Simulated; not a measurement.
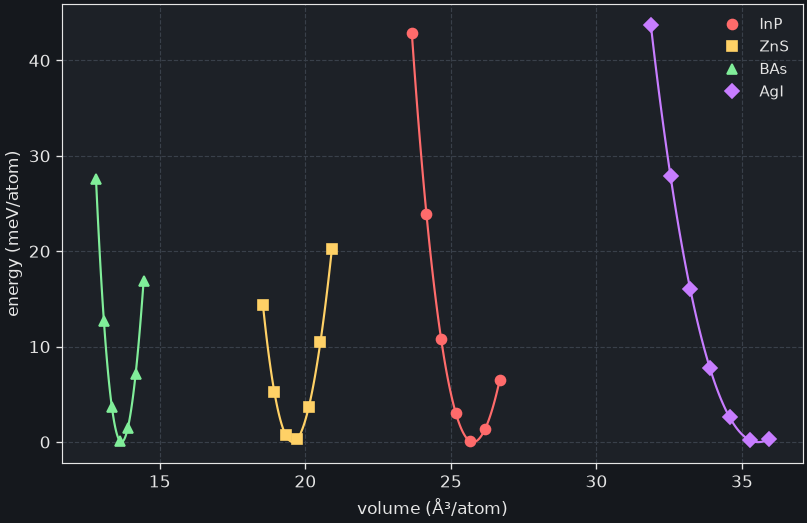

Plotted: energy against volume, with one curve for each compound, for AgI, BAs, InP and ZnS (all in space group F-43m (No. 216)).

Computed with an electronic-structure code: plane-wave DFT, no spin polarisation; energies at scaled volumes of the given cell, shape and fractions fixed, counted from the fit's minimum, third-order Birch-Murnaghan fit. Level: r2SCAN.

- occupations: Fermi–Dirac
- smearing width: 0.05 eV
- potentials: built-in PAW
- wave cutoff: 500 eV
- density cutoff: 2000 eV

Settings that differ: InP: k mesh 8×8×8; ZnS: k mesh 9×9×9; BAs: k mesh 10×10×10; AgI: k mesh 7×7×7.

Q: Order the curves by fitted equilibrium volume, smallest first.

A: BAs 13.685, ZnS 19.564, InP 25.762, AgI 35.556 Å³/atom.

Q: Order the curves by fitted bulk modulus, smallest first.

A: AgI 29.1, InP 68.4, ZnS 78.6, BAs 140.8 GPa.

Timing: 4 timed runs behind this (r2SCAN equation of state; inputs of 2 atoms) took 21 to 72 s of wall time each, on 1 to 2 threads of Intel Xeon at 2.3 GHz or Intel Xeon at 2.5 GHz (Skylake/Cascade Lake). The hosts were shared with other jobs. The program was a development build.
